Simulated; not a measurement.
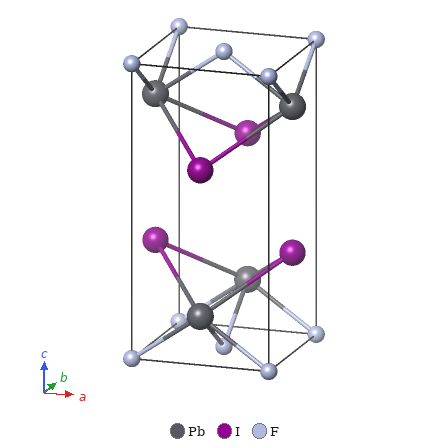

System: a slab cut from PbIF (slab content Pb₄I₄F₄), space group P4/nmm (No. 129). The picture shows the bulk cell.

Starting cell:
```xyz
6
Lattice="4.2184 0.0000 0.0000 0.0000 4.2184 0.0000 0.0000 0.0000 8.9139" Properties=species:S:1:pos:R:3 pbc="T T T"
Pb    2.1092    0.0000    1.4689
Pb    0.0000    2.1092    7.4450
I     2.1092    0.0000    5.8862
I     0.0000    2.1092    3.0276
F     0.0000    0.0000    0.0000
F     2.1092    2.1092    0.0000
```

Input of one of the runs behind the figure:
```
crystal:
  lattice:
    - [4.2184259157, 0.0, 0.0]
    - [0.0, 4.2184259157, 0.0]
    - [0.0, 0.0, 29.969102823]
  atoms:
    - { symbol: I, position: [0.5, 0.0, 0.2502577419] }
    - { symbol: Pb, position: [0.0, 0.5, 0.3022698507] }
    - { symbol: F, position: [0.0, 0.0, 0.3512825786] }
    - { symbol: F, position: [0.5, 0.5, 0.3512825786] }
    - { symbol: Pb, position: [0.5, 0.0, 0.4002953065] }
    - { symbol: I, position: [0.0, 0.5, 0.4523074153] }
    - { symbol: I, position: [0.5, 0.0, 0.5476925847] }
    - { symbol: Pb, position: [0.0, 0.5, 0.5997046935] }
    - { symbol: F, position: [0.0, 0.0, 0.6487174214] }
    - { symbol: F, position: [0.5, 0.5, 0.6487174214] }
    - { symbol: Pb, position: [0.5, 0.0, 0.6977301493] }
    - { symbol: I, position: [0.0, 0.5, 0.7497422581] }
basis:
  ecutwfc: 420
kpoints:
  mp_grid: { grid: [6, 6, 1] }
hamiltonian:
  xc: pbe
  dispersion: d3bj
scf:
  occupations: { method: gaussian, width: 0.05 }
output:
  forces: true
  eigenvalues: true
relax:
  adjacent_minimum: "off"
  f_tol: 0.02
  max_steps: 60
efield:
  axis: 3
  dipole_correction: true
  ramp_width: 0.04
```

Run as:
```bash
dft run input.yaml --threads 1 --pin off --max-ram 3072MiB --backend cpu --events-out ev --progress --plain --runs-dir out
```

Method: spacing and rumpling of the atomic planes of a slab cut from the relaxed bulk cell along the Miller plane (conventional indices), bottom to top, after all atoms relax, plane waves with PAW datasets, Γ-centred k mesh. Level: PBE with D3(BJ), no spin polarisation.

space group in which the indices count 129; Miller index h 0; Miller index k 0; Miller index l 1; top plane I; bottom plane I; planes 10; surface cell (1, 1); slab thickness as cut 14.97 Å; vacuum 15 Å; surface area 17.8 Å²; surface a 4.218 Å; surface b 4.218 Å; surface angle 90 °; slab atoms 12; wave cutoff 420 eV; k mesh 6×6×1; occupations Gaussian; smearing width 0.05 eV; boundary dipole corrected.

Describe the result: the spacing change of each pair of planes. The cases: 1–2; 2–3; 3–4; 4–5; 5–6; 6–7; 7–8; 8–9; 9–10.

The least value, 0.002 Å, is that of 2–3, 3–4, 4–5, 6–7, 7–8 and 8–9, and the largest, 0.046 Å, that of 1–2 and 9–10.

| pair of planes | spacing change (Å) | spacing to next (Å) | content of the two planes |
| --- | --- | --- | --- |
| 1–2 | 0.046 | 1.605 | I and Pb |
| 2–3 | 0.002 | 1.471 | Pb and F2 |
| 3–4 | 0.002 | 1.471 | F2 and Pb |
| 4–5 | 0.002 | 1.561 | Pb and I |
| 5–6 | 0.007 | 2.865 | I and I |
| 6–7 | 0.002 | 1.561 | I and Pb |
| 7–8 | 0.002 | 1.471 | Pb and F2 |
| 8–9 | 0.002 | 1.471 | F2 and Pb |
| 9–10 | 0.046 | 1.605 | Pb and I |

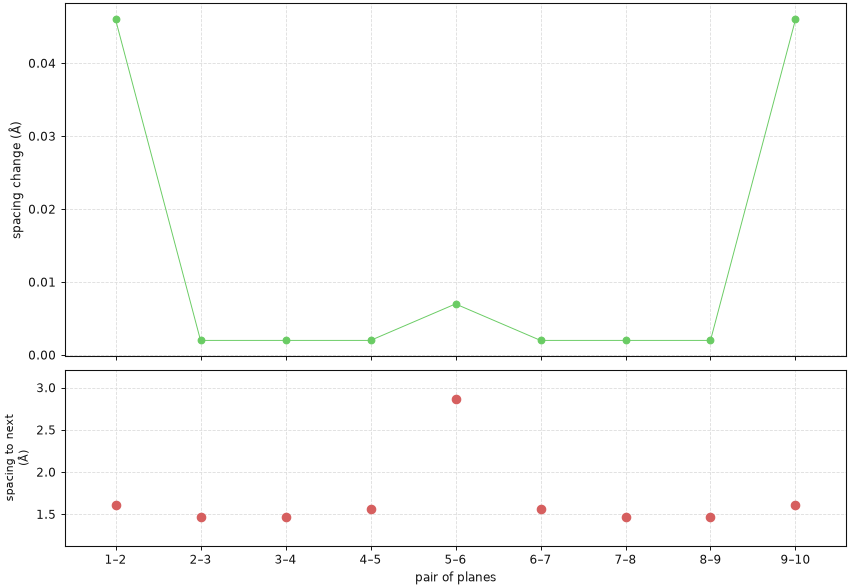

Keep in mind: xc potential rough in thin density.

Wall time of the runs, where recorded: PBE+D3(BJ) cell relaxation (6 atoms), 76 s on one thread of Arm Neoverse V2; PBE+D3(BJ) single point (12 atoms), 93 s on one thread (processor not recorded); PBE+D3(BJ) relaxation (12 atoms), 3 min on one thread (processor not recorded). The times give a sense of scale, and aren't a controlled comparison. Some hosts were shared with other jobs. The program was a development build.
